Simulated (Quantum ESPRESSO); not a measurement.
## Energy of Ti along an even scaling of the cell

System: Ti (1 atom in the cell).
Method: Kohn-Sham DFT of a periodic cell, PBEsol, PseudoDojo 0.4.1 SR PBEsol standard, no spin polarisation (Quantum ESPRESSO 7.5).

The 7 runs differ only in the geometry, by an even scaling of the cell at fixed fractional positions. The structure derives from an entry of the Crystallography Open Database.

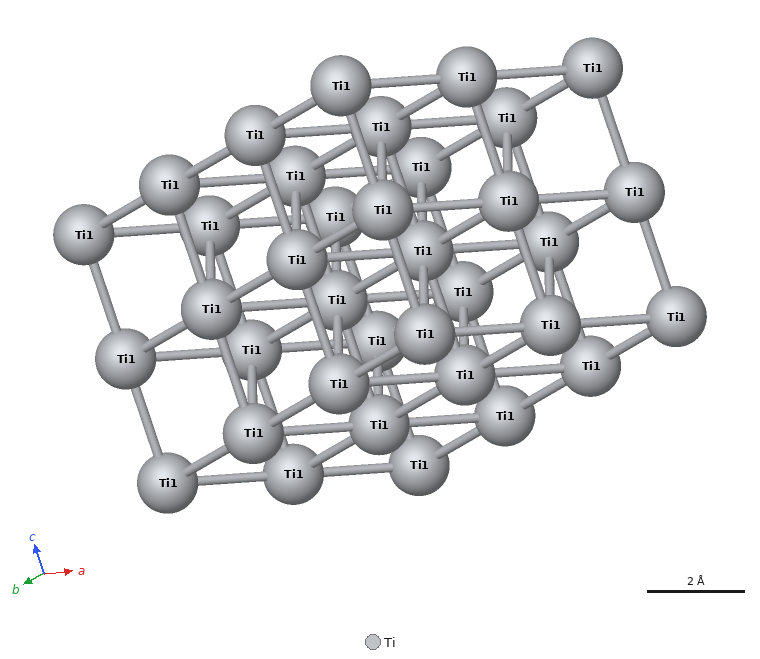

Figure 1. The structure of run 4 (ball-and-stick view of the cell of the calculation, repeated 2 × 3 × 2, seen at an oblique angle; atoms are numbered from 1 in the order of the input).

## Input of run 4
```
&CONTROL
  calculation = 'scf'
  prefix = 'pwscf'
  outdir = './tmp'
  pseudo_dir = './pseudo'
  tprnfor = .true.
  tstress = .true.
  disk_io = 'nowf'
/
&SYSTEM
  ibrav = 0
  nat = 1
  ntyp = 1
  ecutwfc = 84
  nbnd = 12
  occupations = 'smearing'
  smearing = 'fd'
  degauss = 0.00367493
/
&ELECTRONS
  conv_thr = 2d-10
  electron_maxstep = 120
  mixing_beta = 0.5
/
ATOMIC_SPECIES
Ti    47.8670 Ti.upf
CELL_PARAMETERS angstrom
  -1.6410000000    1.6410000000    1.6410000000
   1.6410000000   -1.6410000000    1.6410000000
   1.6410000000    1.6410000000   -1.6410000000
ATOMIC_POSITIONS crystal
Ti     0.0000000000    0.0000000000    0.0000000000
K_POINTS automatic
11 11 11 0 0 0
```

Command:
```bash
OMP_NUM_THREADS=1 pw.x -in pw.in > pw.out
```

Run 5 differs from it as follows:
```diff
-  -1.6410000000    1.6410000000    1.6410000000
-   1.6410000000   -1.6410000000    1.6410000000
-   1.6410000000    1.6410000000   -1.6410000000
+  -1.6518678664    1.6518678664    1.6518678664
+   1.6518678664   -1.6518678664    1.6518678664
+   1.6518678664    1.6518678664   -1.6518678664
```

## Results, with one run withheld

| run | volume per atom (Å³) | free energy per atom, from the lowest run given (meV) | pressure (GPa) |
| --- | --- | --- | --- |
| 1 | 16.616 | 0.00 | −0.51 |
| 2 | 16.969 | 3.62 | −2.76 |
| 3 | 17.323 | 11.98 | −4.81 |
| 4 | 17.676 | 24.63 | −6.67 |
| 5 | 18.030 | ? | ? |
| 6 | 18.383 | 61.33 | −9.89 |
| 7 | 18.737 | 84.70 | −11.30 |

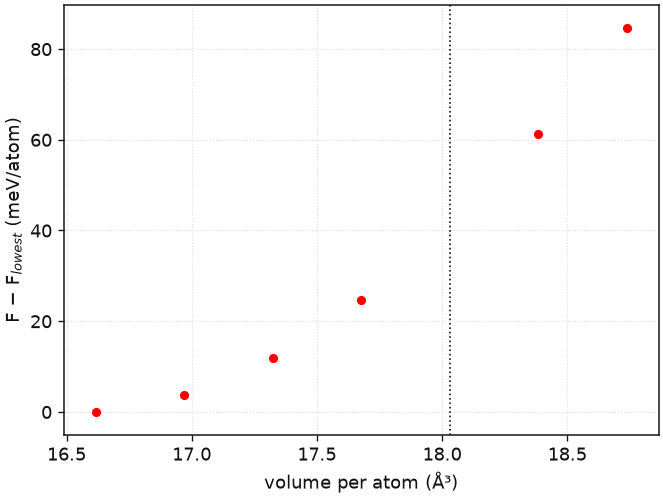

Figure 2. Free energy per atom of the runs given; the dotted line marks run 5.

What should run 5 give?

A cubic polynomial in V^(−2/3) (the Birch–Murnaghan form), fitted to the 6 runs given, misses them by at most 0.01 meV per atom. With x = V^(−2/3) − 0.14784 Å⁻², it reads F = 21.25 − 6937.7 x + 5.6815e+05 x² − 7.804e+05 x³ (meV per atom). At run 5 it gives 41.23 meV per atom, and the run itself gives 41.20. The slope of the fit gives a pressure −dF/dV of −8.34 GPa there, and the run prints −8.36 GPa. The fit has no minimum inside this range.

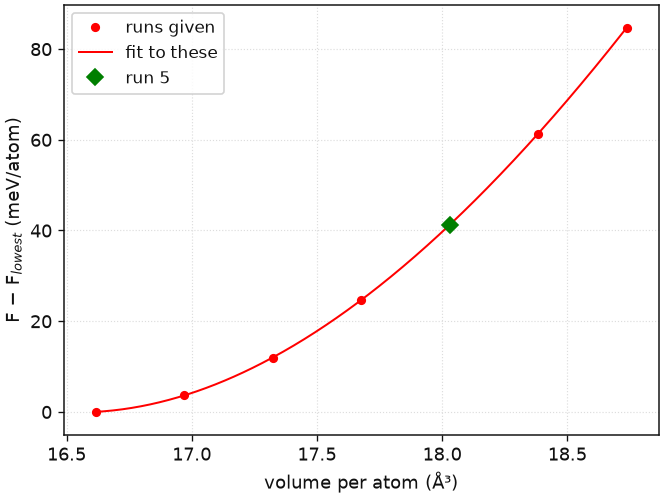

Figure 3. The fit and the withheld run.

## Some lines of the output (run 5)
```
[...]
     unit-cell volume          =     121.6697 (a.u.)^3
     number of k points=    56  Fermi-Dirac smearing, width (Ry)=  0.0037
     total energy              =    -118.57987462 Ry
     total energy              =    -118.59067774 Ry
     total energy              =    -118.59122782 Ry
     total energy              =    -118.59124027 Ry
     total energy              =    -118.59123938 Ry
     total energy              =    -118.59123978 Ry
     total energy              =    -118.59123979 Ry
     the Fermi energy is    12.4516 ev
!    total energy              =    -118.59123979 Ry
     The total energy is F=E-TS. E is the sum of the following terms:
     Computing stress (Cartesian axis) and pressure
          total   stress  (Ry/bohr**3)                   (kbar)     P=      -83.56
```

Cost: 7 timed runs behind this (PBEsol single point) took 6.9 to 8.1 s of wall time each (median 7.7 s), on one thread of Intel Xeon Platinum 8488C (Sapphire Rapids). The hosts were shared, so the times are rough.
